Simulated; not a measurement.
The structure in question:

```cif
data_structure
_symmetry_space_group_name_H-M 'P -4 2 m'
_symmetry_Int_Tables_number 111
_cell_length_a 4.2563
_cell_length_b 4.2563
_cell_length_c 8.6149
_cell_angle_alpha 90.000
_cell_angle_beta 90.000
_cell_angle_gamma 90.000
_cell_volume 156.07
loop_
_atom_site_label
_atom_site_type_symbol
_atom_site_symmetry_multiplicity
_atom_site_Wyckoff_symbol
_atom_site_fract_x
_atom_site_fract_y
_atom_site_fract_z
_atom_site_occupancy
Si1 Si 1 d 0.50000 0.50000 0.00000 1
Zr1 Zr 1 a 0.00000 0.00000 0.00000 1
Si2 Si 2 f 0.00000 0.50000 0.50000 1
O1 O 4 n 0.24938 0.75062 0.41160 1
O2 O 4 n 0.28243 0.71757 0.88660 1
```

Question: What crystal do these data define?

Answer: Its composition is ZrSi3O8. It is primitive tetragonal, space group P-42m (No. 111). One cell contains 1 Zr, 3 Si, 8 O, 12 atoms in all. Si bonds to four O in a distorted tetrahedral arrangement at 1.63 to 1.69 Å. Around each Zr lie four O in a distorted tetrahedral arrangement at 1.96 Å. O takes two kinds of site: 4n with two Si in a bent arrangement at 1.69 Å; 4n with one Si and one Zr in a bent arrangement (1.63 Å to Si, 1.96 Å to Zr). The contacts within bonding distance build ZrSiO4 and SiO2 layers parallel to (001).

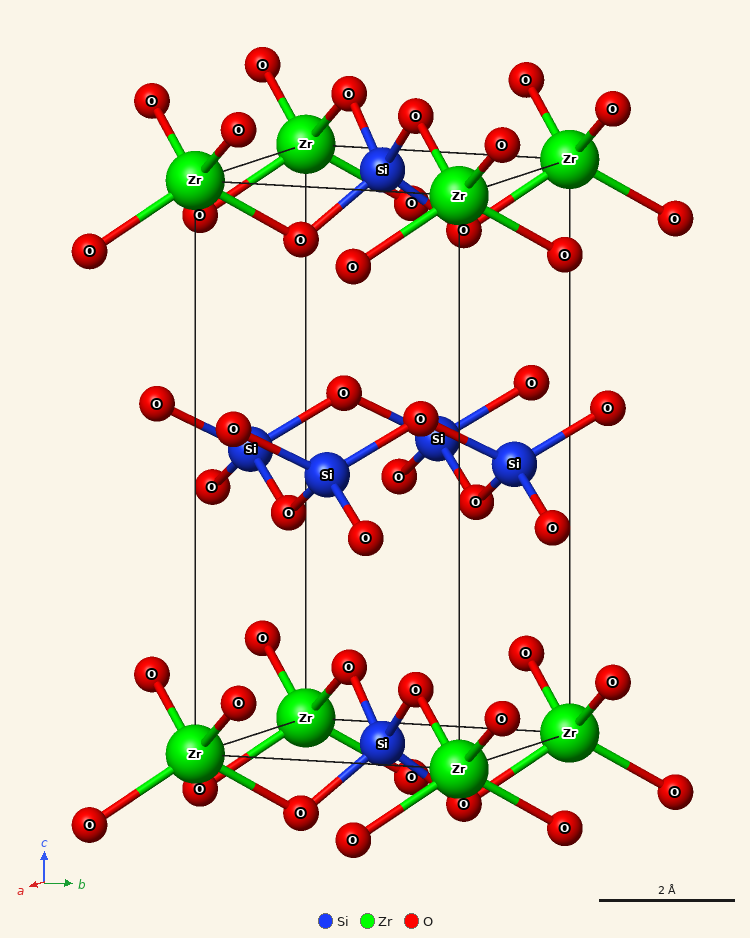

Ball-and-stick representation of a periodic structure, projected slightly off an axis. The frame is the conventional unit cell; atoms at its boundary are shown with their periodic copies. Periodic images bonded to atoms of the box are shown as well. Colours: zirconium green, silicon blue, oxygen red.

Origin of the cell: a structure listed in the Materials Project, with elements exchanged, so it need not be a known form of the compound. Earlier steps of the study may have refined or changed the cell and positions. It was run through an electronic-structure code as a DFT input.

Cost: the run behind this (12 atoms in its input, 3 SCF iterations) needed 51 s (wall time) on 2 threads of Intel Xeon Platinum 8375C (Ice Lake), with a peak memory of 0.54 GiB. The command was `dft run input.yaml --threads 2 --pin off --max-ram 5120MiB --backend cpu --events-out ev --progress --plain --runs-dir out`. The host was shared, so the time is rough. The program was a development build.
